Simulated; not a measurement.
This input was run:

```
crystal:
  lattice:
    - [3.9609740433, 0.0, 0.0]
    - [0.0, 3.9609740433, 0.0]
    - [0.0, 0.0, 5.1331803146]
  atoms:
    - { symbol: "N", position: [0.9024068167, 0.9024068167, 0.0] }
    - { symbol: "N", position: [0.5975931833, 0.4024068167, 0.5] }
    - { symbol: "N", position: [0.0975931833, 0.0975931833, 0.0] }
    - { symbol: "N", position: [0.4024068167, 0.5975931833, 0.5] }
kpoints:
  mp_grid: { grid: [6, 6, 6] }
  band_path:
    path:
      - [0.0, 0.0, 0.0]
      - [0.0, 0.5, 0.0]
      - [0.5, 0.5, 0.0]
      - [0.0, 0.0, 0.5]
      - [0.0, 0.5, 0.5]
      - [0.5, 0.5, 0.5]
      - [-0.5, -0.5, 0.489583]
    npoints: 1
hamiltonian:
  xc: lda
scf:
  occupations: { method: fixed }
  n_extra_bands: 5
output:
  forces: true
  stress: true
  eigenvalues: true
```

Run as:
```bash
dft run input.yaml --threads 2 --pin off --max-ram 2211MiB --backend cpu --events-out ev --progress --plain --runs-dir out
```

Predict the main features of the density of states.

There is a gap; over the k points computed it is 6.65 eV (indirect; the smallest direct gap is 6.89 eV). The upper group of valence states starts about 3.7 eV under the valence-band top, with a gap beneath it; it holds about 16 electrons a cell. Within the window shown, the tallest peak of the filled states lies 1.8 eV under the valence-band top, at about 12 states per eV and cell.

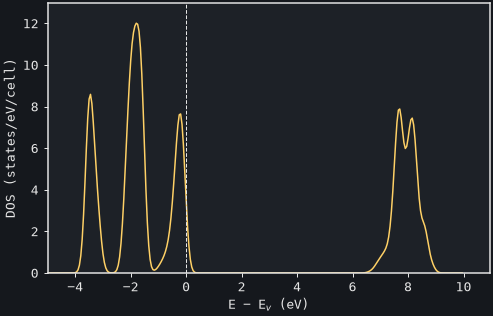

Density of states. Energies are counted from the top of the valence band. The curve is built from the levels of the k mesh with Gaussians 0.3 eV wide, which also blur the band edges.

The LDA single point behind this (4 atoms in its input) took 2.7 s of wall time on 2 threads of Arm Neoverse N1. The host was shared with other jobs. The program was a development build.
